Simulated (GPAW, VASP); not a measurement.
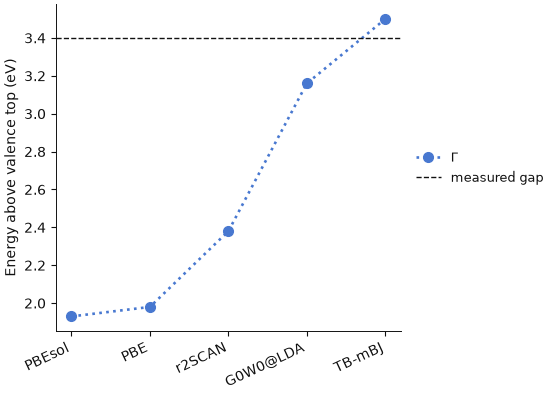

Lowest conduction level at Γ, counted from the valence-band top at Γ, by several methods on one cell of wurtzite GaN, space group P6_3mc (No. 186), 4 atoms in the cell; a = 3.180 Å, c = 5.166 Å (hexagonal axes). All runs are without spin-orbit coupling and carry no moments. The cell is at 7 GPa in PBE. The dashed line is the measured gap, 3.40 eV at 300 K (arXiv:1710.05670).

> How far does each method lie from the measured gap?

The misses are −1.47 eV for PBEsol, −1.42 eV for PBE, −1.02 eV for r2SCAN, −0.24 eV for G0W0@LDA and +0.10 eV for TB-mBJ. The measured value also holds zero-point and thermal shifts and spin-orbit coupling, which these runs lack.

> How do the methods rank at Γ?

From low to high: PBEsol 1.93, PBE 1.98, r2SCAN 2.38, G0W0@LDA 3.16, TB-mBJ 3.50 eV. Too close to rank are PBEsol against PBE (different potentials and cutoffs).

| method | program | Γ (eV) |
| --- | --- | --- |
| PBEsol | VASP | 1.93 |
| PBE | VASP | 1.98 |
| r2SCAN | VASP | 2.38 |
| G0W0@LDA | VASP | 3.16 |
| TB-mBJ | GPAW | 3.50 |

Settings. PBEsol: VASP PAW PBE potentials, release 64 (Ga_d, N), 10×10×5 k mesh, 520 eV cutoff, Fermi-Dirac smearing of 0.05 eV (VASP). PBE: VASP PAW PBE potentials, release 64 (Ga_d_GW, N_GW), 10×10×5 k mesh, 550 eV cutoff, Gaussian smearing of 0.1 eV (VASP 6.6.1). r2SCAN: VASP PAW PBE potentials, release 64 (Ga_d, N), 10×10×5 k mesh, 520 eV cutoff, Fermi-Dirac smearing of 0.05 eV (VASP). G0W0@LDA: LDA, VASP PAW LDA potentials, release 64 (Ga_d_GW, N_GW), 5×5×3 k mesh, 450 eV cutoff, Gaussian smearing of 0.01 eV (VASP), G0W0 with cutoff of the response function 120 eV, frequency points 64, empty bands 79 and GW iterations 1. TB-mBJ: GPAW PAW data sets for LDA (gpaw-data 1.2.1), 7×7×4 k mesh, 800 eV cutoff, Fermi-Dirac smearing of 0.05 eV (GPAW).

These are five of the 20 methods that were run on this cell. Runs that lie over 0.07 eV from the median of the programs for their method weren't drawn. The runs come from different programs and meshes, which adds differences of its own. PBEsol, r2SCAN and TB-mBJ: the PAW data sets were made with another functional. LDA, GGA and most meta-GGA functionals understate gaps. G0W0@LDA: the k mesh is coarse, so the values aren't converged. G0W0@LDA: bands, screening cutoff and mesh are small and nothing is extrapolated, so the quasiparticle values aren't converged. TB-mBJ: this is a model potential built to give gaps, with no total energy. TB-mBJ: the potentials hold the d shell of Ga in the core, which widens gaps. The GW values are at finite bands, cutoffs and mesh, short of the basis limit.

Wall times: TB-mBJ single point in GPAW, 65 s on one thread. Between them, the runs used one thread of various AMD EPYC and Intel Xeon processors. The hosts were shared, so the times are rough.
